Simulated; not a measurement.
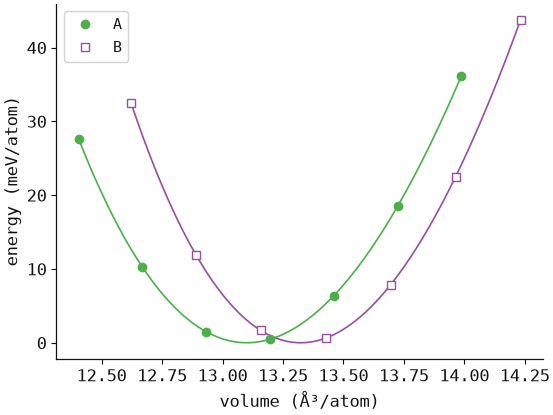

The figure compares two calculations of the energy against volume, each curve from its own zero. The first is for AlIr, space group Pm-3m (No. 221).

The cell holds 2 atoms.

Method: plane-wave DFT, no spin polarisation; energies at scaled volumes of the given cell, shape and fractions fixed, counted from the fit's minimum, third-order Birch-Murnaghan fit. Level: HSE06.

k mesh 6×6×6; occupations Fermi–Dirac; smearing width 0.05 eV; potentials built-in PAW; wave cutoff 420 eV; density cutoff 1680 eV.

In the second, Ir is replaced by Rh on all its sites, which gives AlRh in the same structure.

### Which of A and B is the second calculation, and what did the change do?

A. The equilibrium volume falls from 13.32 to 13.10 Å³/atom (−1.7 %) and the bulk modulus falls from 255 to 217 GPa (−15 %).

For both, limits of the calculation: coarse k mesh.

V0 and the bulk modulus come from third-order Birch–Murnaghan fits.

Cost: of two timed runs behind this (HSE06 equation of state; inputs of 2 atoms), the shorter took 1.8 min of wall time and the longer 2.4 min, on 2 threads of AMD EPYC 7R13 (Zen 3). The hosts were shared with other jobs. The program was a development build.
